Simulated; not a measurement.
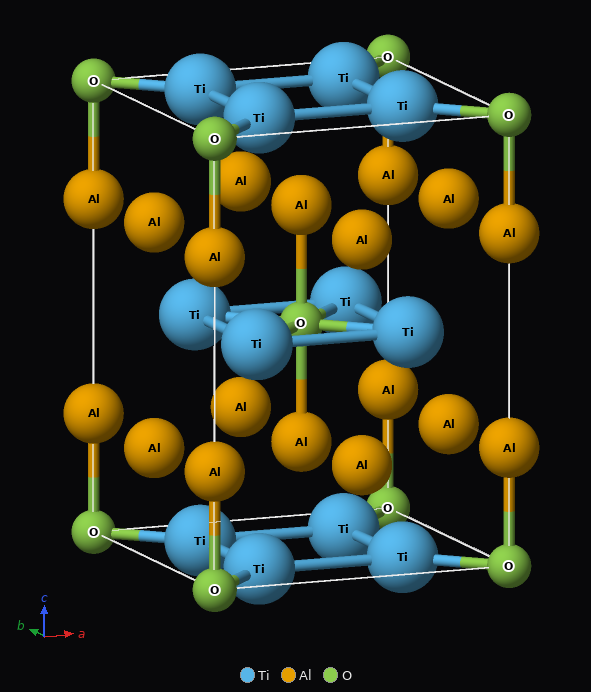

This ball-and-stick model is shown slightly off an axis. The conventional unit cell is drawn as a box.

Size of the cell: a = 5.643 Å, b = 5.643 Å, c = 8.157 Å, α = 90.00°, β = 90.00°, γ = 90.00°.

The composition is Ti4Al4O.

Q: What are the crystal system and the lattice centring?

A: Body-centred tetragonal.

Q: What is the Hermann-Mauguin symbol of the space group?

A: I4/mmm (No. 139), with Ti on 8h, Al on 4d, Al on 4e and O on 2a.

Source of the structure: a structure listed in the Materials Project, repeated into a supercell with a point defect put in. The atoms were relaxed in a fixed cell with DFT PBE, scalar-relativistic, plane waves, PAW.

Timing: the PBE relaxation behind this (9 atoms in its input) needed 21 s of wall time on 4 threads of Intel Xeon at 2.7 GHz, with a peak memory of 0.62 GiB. The host was shared, and the program was a development build.
